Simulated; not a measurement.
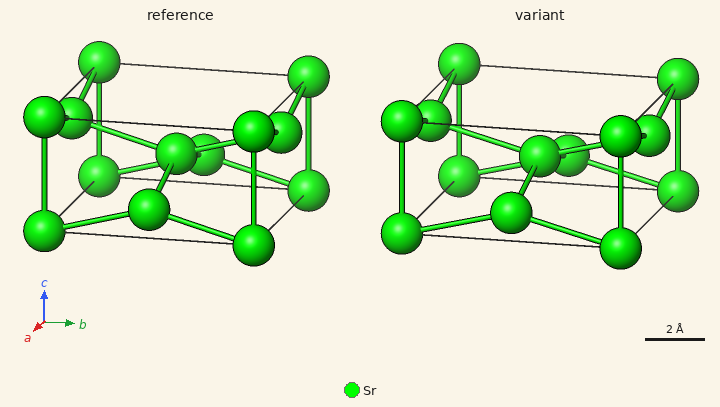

Left: a symmetric starting cell of Sr. Right: the same structure after one change, at the same scale. The picture is a ball-and-stick view of the conventional cell (2 times the calculation's cell), seen slightly off an axis. Lengths and directions refer to the drawn axes.

Level of theory: DFT PBE, scalar-relativistic, plane waves, PAW. Settings: plane-wave cutoff 420 eV; k-point mesh 12 × 12 × 12; occupations gaussian; smearing width 0.1 eV; no spin polarisation.

Q: What was changed?

A: The cell is strained by −1.5 % along c and +4.5 % across it (volume +7.6 %), the atoms keeping their fractional coordinates. No relaxation follows. The starting cell wasn't computed here and needn't be at equilibrium, so the pressure needn't be due to the change alone.

Q: How do the computed properties respond?

A: The pressure is −0.5 GPa (not all of it need come from the change, since the unchanged cell can be under pressure at this level too). The principal stresses (compression positive) are 0.2 GPa along c and −0.8 GPa across it. All forces vanish by symmetry. Some distances before and after: Sr–Sr 3.842 → 3.999 Å, Sr–Sr 4.042 → 3.981 Å. The space group stays I4_1/amd (No. 141).

Cost: the PBE single point behind this (2 atoms in its input) took 27 s of wall time on one thread (processor not recorded). Launch command: `dft run input.yaml --threads 1 --pin off --max-ram 1331MiB --backend cpu --events-out ev --progress --plain --runs-dir out`. The program was a development build.
